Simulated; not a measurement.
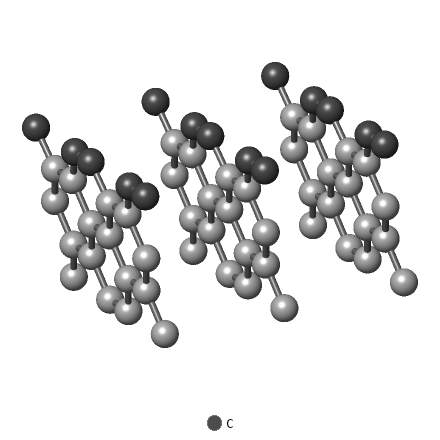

The system is CO on a C(110) slab cut from the R-3m phase, its upper half relaxed before the scan (10 atoms of substrate and one adsorbate in a 1 × 1 cell); the picture shows it without the atoms that are moved over the map. CO (O end down) is moved over the surface cell at a fixed height above a rigid substrate; the origin of the map has the adsorbate above C9; the height is held at 2.70 Å. Places are given modulo a cell vector. The map is drawn in real space over the plane of the surface. Grid: 4 × 4 points. Energies: meV, counted from the lowest grid point. With one adsorbate in each 1 × 1 cell, its nearest image is 3.6 Å away, so neighbouring adsorbates interact. At a fixed height the lowest place need not be the adsorption site. Theory: DFT PBE+D3(BJ), scalar-relativistic, plane waves, PAW. Settings: cutoff 420 eV, k-mesh 8×7×1, gaussian smearing 0.05 eV, no spin polarisation.

Range: position of O11 along the first surface vector from 0.00 to 0.75; position of O11 along the second surface vector from 0.00 to 0.75.

Q: What landscape does the calculation give?

A: The lowest grid point is at (2/4, 3/4) of the cell vectors. The highest grid point, (0/4, 1/4) of the cell vectors, lies 160 meV above the lowest.

| second ↓, first → | 0/4 | 1/4 | 2/4 | 3/4 |
| --- | --- | --- | --- | --- |
| 3/4 | 29 | 1 | 0 | 28 |
| 2/4 | 42 | 40 | 3 | 4 |
| 1/4 | 160 | 103 | 21 | 68 |
| 0/4 | 143 | 55 | 19 | 99 |

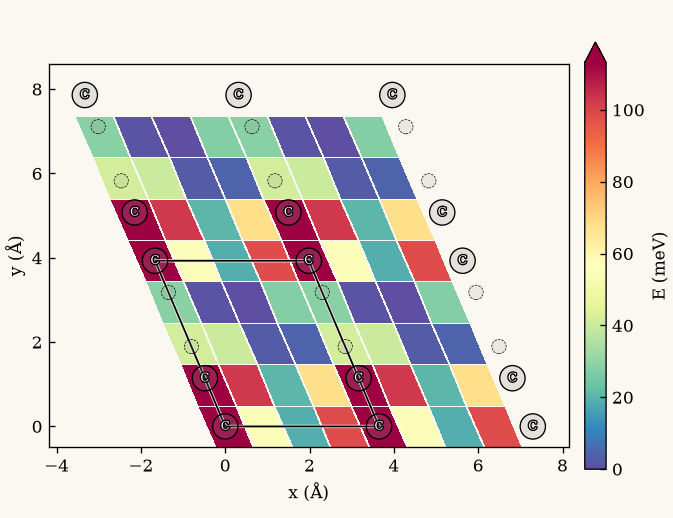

The picture shows one coloured cell a grid point, labelled circles for the atoms of the top layer and small ones for the second layer, the outline of one cell of the 2 × 2 shown, one colour for all values above the top of the scale.

Each point was launched as `dft run input.yaml --threads 1 --pin off --max-ram 3072MiB --backend cpu --events-out ev --progress --plain --runs-dir out`. The whole map (16 points run) took 12 min on 1 thread of Arm Neoverse V1, with other jobs on the host.

PAW datasets: the set soft_1.
